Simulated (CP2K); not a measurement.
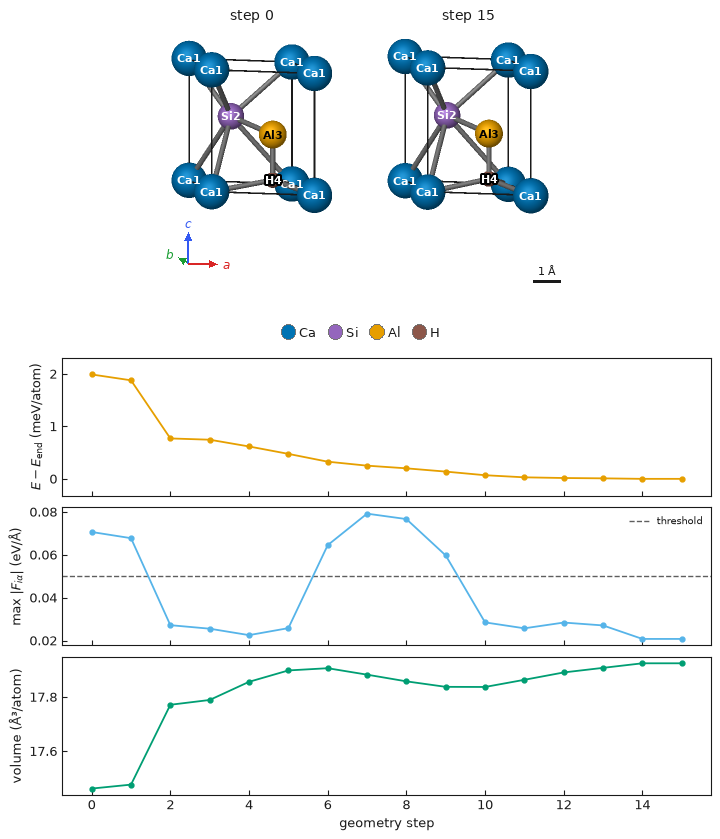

First and last geometry of a relaxation of solid CaAlSiH (set up in P3m1), with the history of the run. The picture is a ball-and-stick view of the cell of the calculation, seen slightly off an axis.

The run lets cell and atoms move.

The calculation used Kohn-Sham DFT of a periodic cell, RPBE, GTH-PBE with UZH-TZVP basis (CP2K).

Input
```
&GLOBAL
  PROJECT caalsih_vcrelax
  RUN_TYPE CELL_OPT
  PRINT_LEVEL LOW
&END GLOBAL
&FORCE_EVAL
  METHOD QS
  STRESS_TENSOR ANALYTICAL
  &DFT
    BASIS_SET_FILE_NAME BASIS_MOLOPT_UZH
    POTENTIAL_FILE_NAME POTENTIAL_UZH
    &MGRID
      CUTOFF 550
      REL_CUTOFF 60
      NGRIDS 4
    &END MGRID
    &QS
      METHOD GPW
      EPS_DEFAULT 1.0E-10
      EXTRAPOLATION USE_PREV_P
    &END QS
    &KPOINTS
      SCHEME MONKHORST-PACK 6 6 5
      GAMMA_CENTERED T
    &END KPOINTS
    &SCF
      SCF_GUESS ATOMIC
      EPS_SCF 1.0E-6
      MAX_SCF 100
      ADDED_MOS 14
      CHOLESKY OFF
      EPS_EIGVAL 1.0E-7
      &DIAGONALIZATION ON
        ALGORITHM STANDARD
      &END DIAGONALIZATION
      &MIXING ON
        METHOD BROYDEN_MIXING
        ALPHA 0.4
        BETA 1.5
        NBUFFER 8
      &END MIXING
      &SMEAR ON
        METHOD FERMI_DIRAC
        ELECTRONIC_TEMPERATURE [K] 580.226
      &END SMEAR
    &END SCF
    &XC
      &XC_FUNCTIONAL
        &GGA_X_RPBE
        &END GGA_X_RPBE
        &GGA_C_PBE
        &END GGA_C_PBE
      &END XC_FUNCTIONAL
    &END XC
    &PRINT
      &KPOINTS ON
      &END KPOINTS
      &MULLIKEN ON
        &EACH
          CELL_OPT 0
        &END EACH
        ADD_LAST NUMERIC
      &END MULLIKEN
      &MO ON
        ENERGIES T
        OCCUPATION_NUMBERS T
        &EACH
          QS_SCF 0
          CELL_OPT 0
        &END EACH
        ADD_LAST NUMERIC
      &END MO
    &END PRINT
  &END DFT
  &SUBSYS
    &CELL
      A 4.1432802295 0.0000000000 0.0000000000
      B -2.0716401147 3.5881859337 0.0000000000
      C 0.0000000000 0.0000000000 4.6982260000
      PERIODIC XYZ
    &END CELL
    &COORD
      SCALED
      Ca  0.0000000000 0.0000000000 0.9999210000
      Si  0.3333333333 0.6666666667 0.5658920000
      Al  0.6666666667 0.3333333333 0.4571120000
      H   0.6666666667 0.3333333333 0.0837750000
    &END COORD
    &KIND Ca
      BASIS_SET TZVP-MOLOPT-PBE-GTH-q10
      POTENTIAL GTH-PBE-q10
    &END KIND
    &KIND Si
      BASIS_SET TZVP-MOLOPT-PBE-GTH-q4
      POTENTIAL GTH-PBE-q4
    &END KIND
    &KIND Al
      BASIS_SET TZVP-MOLOPT-PBE-GTH-q3
      POTENTIAL GTH-PBE-q3
    &END KIND
    &KIND H
      BASIS_SET TZVP-MOLOPT-PBE-GTH-q1
      POTENTIAL GTH-PBE-q1
    &END KIND
    &PRINT
      &ATOMIC_COORDINATES ON
      &END ATOMIC_COORDINATES
      &CELL ON
      &END CELL
      &SYMMETRY ON
      &END SYMMETRY
    &END PRINT
  &END SUBSYS
  &PRINT
    &FORCES ON
    &END FORCES
    &STRESS_TENSOR ON
    &END STRESS_TENSOR
  &END PRINT
&END FORCE_EVAL
&MOTION
  &CELL_OPT
    OPTIMIZER BFGS
    MAX_ITER 40
    MAX_FORCE [eV*angstrom^-1] 0.05
    RMS_FORCE [eV*angstrom^-1] 0.05
    MAX_DR 1.0E-2
    RMS_DR 1.0E-2
    EXTERNAL_PRESSURE [bar] 0.0
    PRESSURE_TOLERANCE [bar] 500
    KEEP_SPACE_GROUP T
  &END CELL_OPT
  &PRINT
    &TRAJECTORY ON
    &END TRAJECTORY
    &CELL ON
    &END CELL
    &FORCES ON
    &END FORCES
    &STRESS ON
    &END STRESS
    &RESTART OFF
    &END RESTART
    &RESTART_HISTORY OFF
    &END RESTART_HISTORY
  &END PRINT
&END MOTION
```

Run as
```bash
OMP_NUM_THREADS=1 cp2k.psmp -i caalsih_vcrelax.inp -o caalsih_vcrelax.out
```

What do the curves and the structures tell?

Answer. It converged. H4 moves most relative to the cell: 0.037 Å along +c. By element the largest moves are H 0.037 Å, Ca 0.017 Å, Si 0.014 Å, Al 0.006 Å. Cell: a = b 4.143 → 4.155 Å (+0.3 %), c 4.698 → 4.790 Å (+2.0 %). Volume +2.6 %. Among the contacts that change: Ca1–Si2 3.577 → 3.622 Å, Ca1–Si2 (another image) 3.143 → 3.174 Å, Ca1–H4 2.424 → 2.441 Å, Si2–Al3 2.446 → 2.455 Å. Within 0.06 Å the space group is P3m1 at the start and P3m1 at the end; at a tighter tolerance small leftover displacements or strains of the cell lower it. After 15 geometry steps the energy has fallen by 2.0 meV per atom. Largest force component: 0.071 eV/Å at the start, 0.021 eV/Å at the end.

| step | E − E(0), meV/atom | largest force component, eV/Å | pressure, GPa | volume, Å³/atom |
| --- | --- | --- | --- | --- |
| 0 | 0.00 | 0.0706 | 1.05 | 17.462 |
| 1 | -0.11 | 0.0677 | 1.00 | 17.477 |
| 2 | -1.22 | 0.0272 | 0.05 | 17.771 |
| 3 | -1.24 | 0.0255 | 0.00 | 17.789 |
| 4 | -1.37 | 0.0225 | -0.16 | 17.856 |
| 5 | -1.51 | 0.0258 | -0.23 | 17.898 |
| 6 | -1.66 | 0.0645 | -0.17 | 17.906 |
| 7 | -1.74 | 0.0792 | -0.05 | 17.882 |
| 8 | -1.79 | 0.0766 | 0.05 | 17.858 |
| 9 | -1.85 | 0.0597 | 0.16 | 17.837 |
| 10 | -1.92 | 0.0285 | 0.22 | 17.837 |
| 11 | -1.96 | 0.0257 | 0.18 | 17.863 |
| 12 | -1.97 | 0.0284 | 0.11 | 17.890 |
| 13 | -1.98 | 0.0271 | 0.05 | 17.907 |
| 14 | -1.99 | 0.0208 | 0.00 | 17.924 |
| 15 | -1.99 | 0.0208 |  | 17.924 |

Run time: the RPBE cell relaxation behind this (4 atoms in its input) took 8.7 min on one thread of Arm Neoverse V1. The host was shared, so the time is rough.
